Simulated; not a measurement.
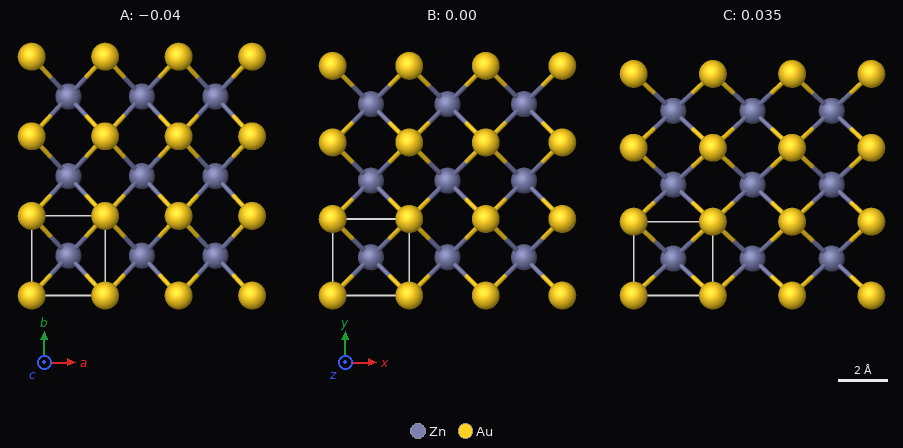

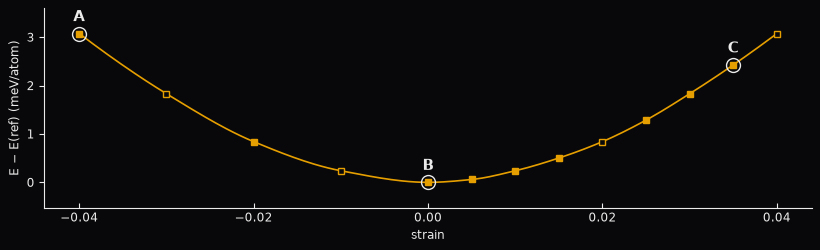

Energy scan for solid ZnAu (Pm-3m), in which the cell is strained along x and oppositely along y, with the atoms kept at their fractional coordinates. x, y and z are the Cartesian axes of the input. The lettered frames are marked on the plot. Hollow markers are points alike by symmetry, not computed again. Style: ball-and-stick. Shown: the cell of the calculation, repeated 3 × 3 × 2 with one cell outlined, along the c axis.

All numbers below come from an electronic-structure code, DFT PBE, scalar-relativistic, plane waves, PAW. Settings: plane-wave cutoff 420 eV; k-point mesh 16 × 16 × 16; occupations gaussian; smearing width 0.15 eV; no spin polarisation. Energies (free energies at the smearing named) are counted from the cell as listed in its source, which wasn't relaxed.

### What does the scan show?

Of the computed points the lowest is at the strain 0.00, 0.00 meV/atom. The unrelaxed reference is under a pressure of 4.8 GPa. The distortion takes the space group from Pm-3m to Pmmm. At the strain −0.04 the cell of the drawing goes a 3.147 → 3.021 Å, b 3.147 → 3.273 Å.

The computed points:

```tsv
strain	E − E(ref) (meV/atom)
−0.040	3.08
−0.030	1.83
−0.020	0.84
−0.010	0.24
0.000	0.00
0.005	0.06
0.010	0.24
0.015	0.50
0.020	0.84
0.025	1.29
0.030	1.83
0.035	2.43
0.040	3.08
```

Points that are alike by symmetry were computed once.

Time and hardware: 9 of the runs behind this (PBE single point; inputs of 2 atoms) needed 4.5 to 30 s of wall time each (median 23 s), on one thread of Arm Neoverse V1 or Arm Neoverse V2. Launch command: `dft run input.yaml --threads 1 --pin off --max-ram 2560MiB --backend cpu --events-out ev --progress --plain --runs-dir out`. The hosts were shared, and the program was a development build.
